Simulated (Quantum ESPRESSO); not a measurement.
# FeP₂: band-structure run (part 1 of 2)

- system: FeP₂ (Pnnm, 6 atoms in the cell)
- method: Kohn-Sham DFT of a periodic cell, LDA, GBRV 1.5 LDA, spin-polarised (Quantum ESPRESSO 7.5)

The structure derives from a Materials Project entry.

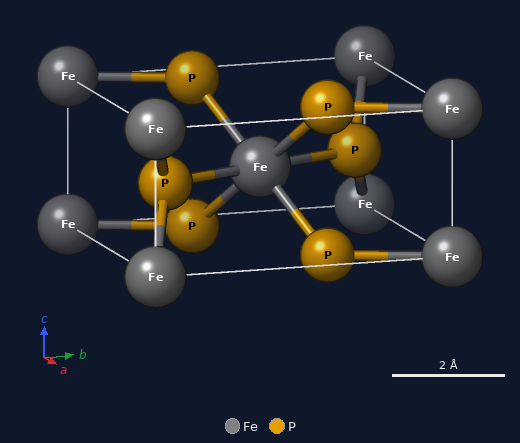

Fig. 1: The structure (ball-and-stick view of the cell of the calculation, seen at an oblique angle). Near neighbours in the crystal (not all of them lie inside the picture): Fe has 6 P at 2.24 Å; P has 3 Fe at 2.24 Å and 1 P at 2.23 Å.

Results in brief:

| quantity | value |
| --- | --- |
| outcome | converged |
| space group (tolerance 0.01 Å) | Pnnm (58) |
| electrons treated | 52 |
| free energy | −7662.5849 eV |
| Fermi energy of the self-consistent step | 13.363 eV |
| gap on the k-point mesh | 0.39 eV |
| gap on the band path | 0.39 eV |
| net moment of the cell | 0.00 μB |
| integrated absolute moment | 0.00 μB |
| pressure | −6.91 GPa |
| largest force (length of the vector) | 0.311 eV/Å |
| hardware | 2 threads of AMD EPYC (Zen 3), 32 GiB of memory available, shared host |
| wall time | 8.8 min (CPU time 18 min) |
| peak memory | 0.78 GiB |

Notes:

Further notes kept with the run: eigenvalues not converged. The cell is under a tension of 6.9 GPa at this level, so it is not at its volume of zero pressure.

Input file:
```
&CONTROL
  calculation = 'scf'
  prefix = 'pwscf'
  outdir = './tmp'
  pseudo_dir = './pseudo'
  tprnfor = .true.
  tstress = .true.
  disk_io = 'low'
/
&SYSTEM
  ibrav = 0
  celldm(1) = 8
  nat = 6
  ntyp = 2
  ecutwfc = 56
  ecutrho = 448
  nbnd = 39
  occupations = 'smearing'
  smearing = 'fd'
  degauss = 0.00367493
  nspin = 2
  starting_magnetization(1) = 0.1875
  starting_magnetization(2) = 0
/
&ELECTRONS
  conv_thr = 1.2d-09
  electron_maxstep = 120
  mixing_beta = 0.3
/
ATOMIC_SPECIES
Fe    55.8450 fe_lda_v1.5.uspp.F.UPF
P     30.9738 p_lda_v1.5.uspp.F.UPF
CELL_PARAMETERS alat
  1.1617619836669   0.0000000000000   0.0000000000000
  0.0000000000000   1.3291932537112   0.0000000000000
  0.0000000000000   0.0000000000000   0.6414120884397
ATOMIC_POSITIONS crystal
Fe     0.0000000000    0.0000000000    0.0000000000
Fe     0.5000000000    0.5000000000    0.5000000000
P      0.8290004600    0.6305996500    0.0000000000
P      0.1709995400    0.3694003500    0.0000000000
P      0.6709995400    0.1305996500    0.5000000000
P      0.3290004600    0.8694003500    0.5000000000
K_POINTS automatic
6 5 10 0 0 0
```

File bands.in:
```
&CONTROL
  calculation = 'bands'
  prefix = 'pwscf'
  outdir = './tmp'
  pseudo_dir = './pseudo'
  disk_io = 'low'
  verbosity = 'high'
/
&SYSTEM
  ibrav = 0
  celldm(1) = 8
  nat = 6
  ntyp = 2
  ecutwfc = 56
  ecutrho = 448
  nbnd = 39
  occupations = 'smearing'
  smearing = 'fd'
  degauss = 0.00367493
  nspin = 2
  starting_magnetization(1) = 0.1875
  starting_magnetization(2) = 0
/
&ELECTRONS
  conv_thr = 1d-08
  electron_maxstep = 120
  mixing_beta = 0.3
  diago_full_acc = .true.
  startingwfc = 'random'
/
ATOMIC_SPECIES
Fe    55.8450 fe_lda_v1.5.uspp.F.UPF
P     30.9738 p_lda_v1.5.uspp.F.UPF
CELL_PARAMETERS alat
  1.1617619836669   0.0000000000000   0.0000000000000
  0.0000000000000   1.3291932537112   0.0000000000000
  0.0000000000000   0.0000000000000   0.6414120884397
ATOMIC_POSITIONS crystal
Fe     0.0000000000    0.0000000000    0.0000000000
Fe     0.5000000000    0.5000000000    0.5000000000
P      0.8290004600    0.6305996500    0.0000000000
P      0.1709995400    0.3694003500    0.0000000000
P      0.6709995400    0.1305996500    0.5000000000
P      0.3290004600    0.8694003500    0.5000000000
K_POINTS crystal
60
 0.0000000000  0.0000000000  0.0000000000 1
 0.0000000000  0.0000000000  0.0833333333 1
 0.0000000000  0.0000000000  0.1666666667 1
 0.0000000000  0.0000000000  0.2500000000 1
 0.0000000000  0.0000000000  0.3333333333 1
 0.0000000000  0.0000000000  0.4166666667 1
 0.0000000000  0.0000000000  0.5000000000 1
 0.1666666667  0.0000000000  0.5000000000 1
 0.3333333333  0.0000000000  0.5000000000 1
 0.5000000000  0.0000000000  0.5000000000 1
 0.5000000000  0.0000000000  0.4285714286 1
 0.5000000000  0.0000000000  0.3571428571 1
 0.5000000000  0.0000000000  0.2857142857 1
 0.5000000000  0.0000000000  0.2142857143 1
 0.5000000000  0.0000000000  0.1428571429 1
 0.5000000000  0.0000000000  0.0714285714 1
 0.5000000000  0.0000000000  0.0000000000 1
 0.3333333333  0.0000000000  0.0000000000 1
 0.1666666667  0.0000000000  0.0000000000 1
 0.0000000000  0.0000000000  0.0000000000 1
 0.0000000000  0.1666666667  0.0000000000 1
 0.0000000000  0.3333333333  0.0000000000 1
 0.0000000000  0.5000000000  0.0000000000 1
 0.0000000000  0.5000000000  0.0714285714 1
 0.0000000000  0.5000000000  0.1428571429 1
 0.0000000000  0.5000000000  0.2142857143 1
 0.0000000000  0.5000000000  0.2857142857 1
 0.0000000000  0.5000000000  0.3571428571 1
 0.0000000000  0.5000000000  0.4285714286 1
 0.0000000000  0.5000000000  0.5000000000 1
 0.1250000000  0.5000000000  0.5000000000 1
 0.2500000000  0.5000000000  0.5000000000 1
 0.3750000000  0.5000000000  0.5000000000 1
 0.5000000000  0.5000000000  0.5000000000 1
 0.5000000000  0.5000000000  0.4375000000 1
 0.5000000000  0.5000000000  0.3750000000 1
 0.5000000000  0.5000000000  0.3125000000 1
 0.5000000000  0.5000000000  0.2500000000 1
 0.5000000000  0.5000000000  0.1875000000 1
 0.5000000000  0.5000000000  0.1250000000 1
 0.5000000000  0.5000000000  0.0625000000 1
 0.5000000000  0.5000000000  0.0000000000 1
 0.3750000000  0.5000000000  0.0000000000 1
 0.2500000000  0.5000000000  0.0000000000 1
 0.1250000000  0.5000000000  0.0000000000 1
 0.0000000000  0.5000000000  0.0000000000 1
 0.5000000000  0.0000000000  0.0000000000 1
 0.5000000000  0.1250000000  0.0000000000 1
 0.5000000000  0.2500000000  0.0000000000 1
 0.5000000000  0.3750000000  0.0000000000 1
 0.5000000000  0.5000000000  0.0000000000 1
 0.0000000000  0.5000000000  0.5000000000 1
 0.0000000000  0.3333333333  0.5000000000 1
 0.0000000000  0.1666666667  0.5000000000 1
 0.0000000000  0.0000000000  0.5000000000 1
 0.5000000000  0.0000000000  0.5000000000 1
 0.5000000000  0.1250000000  0.5000000000 1
 0.5000000000  0.2500000000  0.5000000000 1
 0.5000000000  0.3750000000  0.5000000000 1
 0.5000000000  0.5000000000  0.5000000000 1
```

Launch command:
```bash
OMP_NUM_THREADS=1 mpirun -n 2 pw.x -nk 2 -in pw.in > pw.out
OMP_NUM_THREADS=1 mpirun -n 2 pw.x -nk 2 -in bands.in > bands.out
```

Log:
```
This program is part of the open-source Quantum ESPRESSO suite
     for quantum simulation of materials; please cite
         "P. Giannozzi et al., J. Phys.:Condens. Matter 21 395502 (2009);
         "P. Giannozzi et al., J. Phys.:Condens. Matter 29 465901 (2017);
         "P. Giannozzi et al., J. Chem. Phys. 152 154105 (2020);
          URL
     in publications or presentations arising from this work. More details at

     Message from routine setup:
     using ibrav=0 with symmetry is DISCOURAGED, use correct ibrav instead

     K-points division:     npool     =       2
     Subspace diagonalization in iterative solution of the eigenvalue problem:
     a serial algorithm will be used

     G-vector sticks info
     --------------------
     sticks:   dense  smooth     PW     G-vecs:    dense   smooth      PW
     Sum        3533    1767    531                81219    28735    4763

     Using Slab Decomposition

     bravais-lattice index     =            0
     lattice parameter (alat)  =       8.0000  a.u.
     unit-cell volume          =     507.1219 (a.u.)^3
     number of atoms/cell      =            6
     number of atomic types    =            2
     number of electrons       =        52.00
     number of Kohn-Sham states=           39
     kinetic-energy cutoff     =      56.0000  Ry
     charge density cutoff     =     448.0000  Ry
     scf convergence threshold =      1.2E-09
     mixing beta               =       0.3000
     number of iterations used =            8  plain     mixing
     Exchange-correlation=  SLA  PZ   NOGX NOGC
                           (   1   1   0   0   0   0   0)

     celldm(1)=   8.000000  celldm(2)=   0.000000  celldm(3)=   0.000000
     celldm(4)=   0.000000  celldm(5)=   0.000000  celldm(6)=   0.000000

     crystal axes: (cart. coord. in units of alat)
               a(1) = (   1.161762   0.000000   0.000000 )
               a(2) = (   0.000000   1.329193   0.000000 )
               a(3) = (   0.000000   0.000000   0.641412 )

     reciprocal axes: (cart. coord. in units 2 pi/alat)
               b(1) = (  0.860762  0.000000  0.000000 )
               b(2) = (  0.000000  0.752336  0.000000 )
               b(3) = (  0.000000  0.000000  1.559060 )

     PseudoPot. # 1 for Fe read from file:
     fe_lda_v1.5.uspp.F.UPF
     Pseudo is Ultrasoft + core correction, Zval = 16.0
     Generated by new atomic code, or converted to UPF format
     Using radial grid of  861 points,  6 beta functions with:
                l(1) =   0
                l(2) =   0
                l(3) =   1
                l(4) =   1
                l(5) =   2
                l(6) =   2
     Q(r) pseudized with  8 coefficients,  rinner =    1.000   1.000   1.000
                                                       1.000   1.000

     PseudoPot. # 2 for P  read from file:
     p_lda_v1.5.uspp.F.UPF
     Pseudo is Ultrasoft + core correction, Zval =  5.0
     Generated by new atomic code, or converted to UPF format
     Using radial grid of  903 points,  6 beta functions with:
                l(1) =   0
                l(2) =   0
                l(3) =   1
                l(4) =   1
                l(5) =   2
                l(6) =   2
     Q(r) pseudized with  8 coefficients,  rinner =    1.300   1.300   1.300
                                                       1.300   1.300

     atomic species   valence    mass     pseudopotential
     Fe               16.00    55.84500     Fe( 1.00)
     P                 5.00    30.97380     P ( 1.00)

     Starting magnetic structure
     atomic species   magnetization
     Fe              0.188
     P               0.000

      8 Sym. Ops., with inversion, found ( 4 have fractional translation)

   Cartesian axes

     site n.     atom                  positions (alat units)
         1        Fe     tau(   1) = (   0.0000000   0.0000000   0.0000000  )
         2        Fe     tau(   2) = (   0.5808810   0.6645966   0.3207060  )
         3        P      tau(   3) = (   0.9631012   0.8381888   0.0000000  )
         4        P      tau(   4) = (   0.1986608   0.4910045   0.0000000  )
         5        P      tau(   5) = (   0.7795418   0.1735922   0.3207060  )
         6        P      tau(   6) = (   0.3822202   1.1556011   0.3207060  )

     number of k points=    72  Fermi-Dirac smearing, width (Ry)=  0.0037
                       cart. coord. in units 2pi/alat
        k(    1) = (   0.0000000   0.0000000   0.0000000), wk =   0.0033333
        k(    2) = (   0.0000000   0.0000000   0.1559060), wk =   0.0066667
        k(    3) = (   0.0000000   0.0000000   0.3118120), wk =   0.0066667
        k(    4) = (   0.0000000   0.0000000   0.4677180), wk =   0.0066667
        k(    5) = (   0.0000000   0.0000000   0.6236240), wk =   0.0066667
        k(    6) = (   0.0000000   0.0000000  -0.7795301), wk =   0.0033333
        k(    7) = (   0.0000000   0.1504672   0.0000000), wk =   0.0066667
        k(    8) = (   0.0000000   0.1504672   0.1559060), wk =   0.0133333
        k(    9) = (   0.0000000   0.1504672   0.3118120), wk =   0.0133333
        k(   10) = (   0.0000000   0.1504672   0.4677180), wk =   0.0133333
        k(   11) = (   0.0000000   0.1504672   0.6236240), wk =   0.0133333
        k(   12) = (   0.0000000   0.1504672  -0.7795301), wk =   0.0066667
        k(   13) = (   0.0000000   0.3009344   0.0000000), wk =   0.0066667
        k(   14) = (   0.0000000   0.3009344   0.1559060), wk =   0.0133333
        k(   15) = (   0.0000000   0.3009344   0.3118120), wk =   0.0133333
        k(   16) = (   0.0000000   0.3009344   0.4677180), wk =   0.0133333
        k(   17) = (   0.0000000   0.3009344   0.6236240), wk =   0.0133333
        k(   18) = (   0.0000000   0.3009344  -0.7795301), wk =   0.0066667
        k(   19) = (   0.1434603   0.0000000   0.0000000), wk =   0.0066667
        k(   20) = (   0.1434603   0.0000000   0.1559060), wk =   0.0133333
        k(   21) = (   0.1434603   0.0000000   0.3118120), wk =   0.0133333
        k(   22) = (   0.1434603   0.0000000   0.4677180), wk =   0.0133333
        k(   23) = (   0.1434603   0.0000000   0.6236240), wk =   0.0133333
        k(   24) = (   0.1434603   0.0000000  -0.7795301), wk =   0.0066667
        k(   25) = (   0.1434603   0.1504672   0.0000000), wk =   0.0133333
        k(   26) = (   0.1434603   0.1504672   0.1559060), wk =   0.0266667
        k(   27) = (   0.1434603   0.1504672   0.3118120), wk =   0.0266667
        k(   28) = (   0.1434603   0.1504672   0.4677180), wk =   0.0266667
        k(   29) = (   0.1434603   0.1504672   0.6236240), wk =   0.0266667
        k(   30) = (   0.1434603   0.1504672  -0.7795301), wk =   0.0133333
        k(   31) = (   0.1434603   0.3009344   0.0000000), wk =   0.0133333
        k(   32) = (   0.1434603   0.3009344   0.1559060), wk =   0.0266667
        k(   33) = (   0.1434603   0.3009344   0.3118120), wk =   0.0266667
        k(   34) = (   0.1434603   0.3009344   0.4677180), wk =   0.0266667
        k(   35) = (   0.1434603   0.3009344   0.6236240), wk =   0.0266667
        k(   36) = (   0.1434603   0.3009344  -0.7795301), wk =   0.0133333
        k(   37) = (   0.2869205   0.0000000   0.0000000), wk =   0.0066667
        k(   38) = (   0.2869205   0.0000000   0.1559060), wk =   0.0133333
        k(   39) = (   0.2869205   0.0000000   0.3118120), wk =   0.0133333
        k(   40) = (   0.2869205   0.0000000   0.4677180), wk =   0.0133333
        k(   41) = (   0.2869205   0.0000000   0.6236240), wk =   0.0133333
        k(   42) = (   0.2869205   0.0000000  -0.7795301), wk =   0.0066667
        k(   43) = (   0.2869205   0.1504672   0.0000000), wk =   0.0133333
        k(   44) = (   0.2869205   0.1504672   0.1559060), wk =   0.0266667
        k(   45) = (   0.2869205   0.1504672   0.3118120), wk =   0.0266667
        k(   46) = (   0.2869205   0.1504672   0.4677180), wk =   0.0266667
        k(   47) = (   0.2869205   0.1504672   0.6236240), wk =   0.0266667
        k(   48) = (   0.2869205   0.1504672  -0.7795301), wk =   0.0133333
        k(   49) = (   0.2869205   0.3009344   0.0000000), wk =   0.0133333
        k(   50) = (   0.2869205   0.3009344   0.1559060), wk =   0.0266667
        k(   51) = (   0.2869205   0.3009344   0.3118120), wk =   0.0266667
        k(   52) = (   0.2869205   0.3009344   0.4677180), wk =   0.0266667
```
